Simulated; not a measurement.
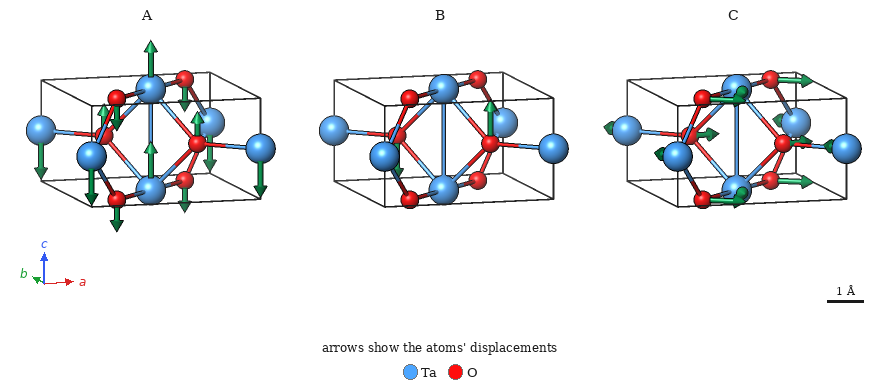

Modes of crystalline TaO₂, space group P4₂/mnm (No. 136), at the zone centre (one member of each degenerate set). Displacements are drawn as green arrows; their common scale and sign are arbitrary. Style: ball-and-stick. Shown: the cell of the calculation, slightly off an axis.

Level of theory: DFT PBE, scalar-relativistic, plane waves, PAW.

The frequencies depend somewhat on the k-mesh and the smearing.

### Give the symmetry species and the selection rules of each.

A is B₁u, silent by symmetry (neither infrared- nor Raman-active) (95 cm⁻¹). B is E_g, Raman-active by symmetry (434 cm⁻¹). C is E_u, infrared-active by symmetry (223 cm⁻¹). The crystal has a centre of inversion, so no mode is both. In a metal the free carriers screen the infrared response.

Time and hardware: a run of the PBE phonon calculation behind this took 6.7 min of wall time on one thread of Intel Xeon Platinum 8259CL (Skylake/Cascade Lake), with a peak memory of 1.9 GiB. The host was shared with other jobs. The program was a development build.
